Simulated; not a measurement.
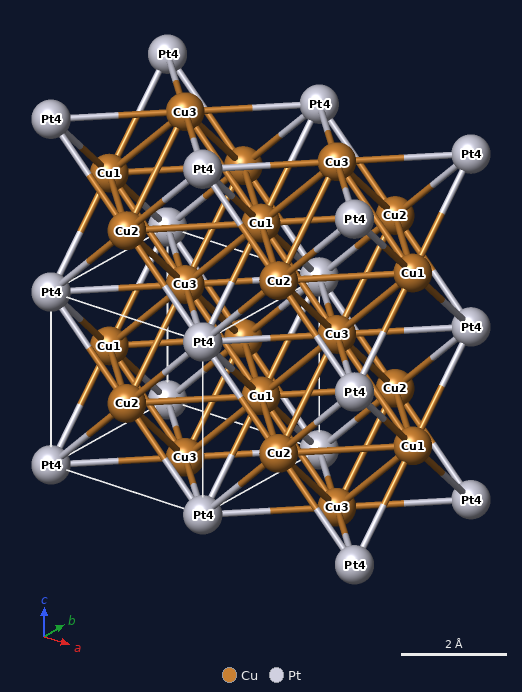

This is crystalline Cu3Pt (set up in Pm-3m). A ball-and-stick model of the cell of the calculation, repeated 2 × 1 × 2 with one cell outlined, seen from a free direction.

These are results of DFT PBEsol, scalar-relativistic, plane waves, PAW, not measurements. Settings: plane-wave cutoff 420 eV; k-point mesh 14 × 14 × 14; occupations gaussian; smearing width 0.1 eV; no spin polarisation.

Now this is done to it. Equal strain along all axes, −4.0 %, is applied. Symmetry leaves the atoms no freedom, so this is a single point.

### What is the effect?

Among the bonded contacts that change: Cu–Pt 2.593 → 2.489 Å, Cu–Cu 2.593 → 2.489 Å. The space group stays Pm-3m (No. 221). Energy change: +131 meV per atom. The pressure goes from 0.1 to 33.4 GPa. All forces vanish by symmetry.

Drawn alike, the variant:

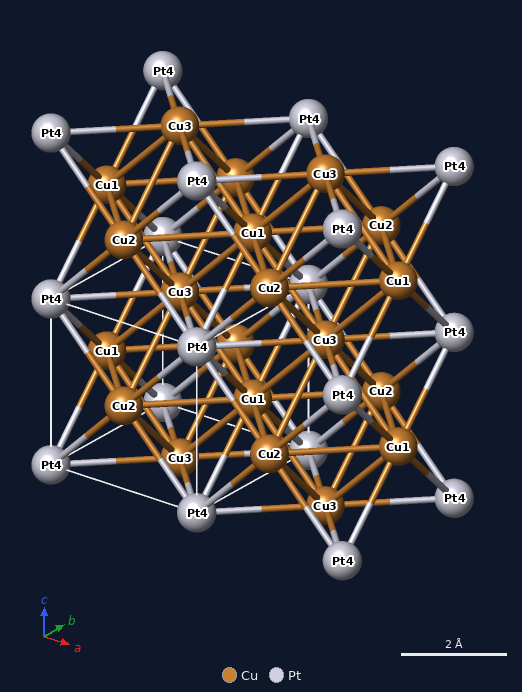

Time and hardware: of two of the runs behind this (PBEsol single point; inputs of 4 atoms), the shorter took 14 s of wall time and the longer 16 s, on one thread of Arm Neoverse V1. The hosts were shared, so the times are rough. The program was a development build.
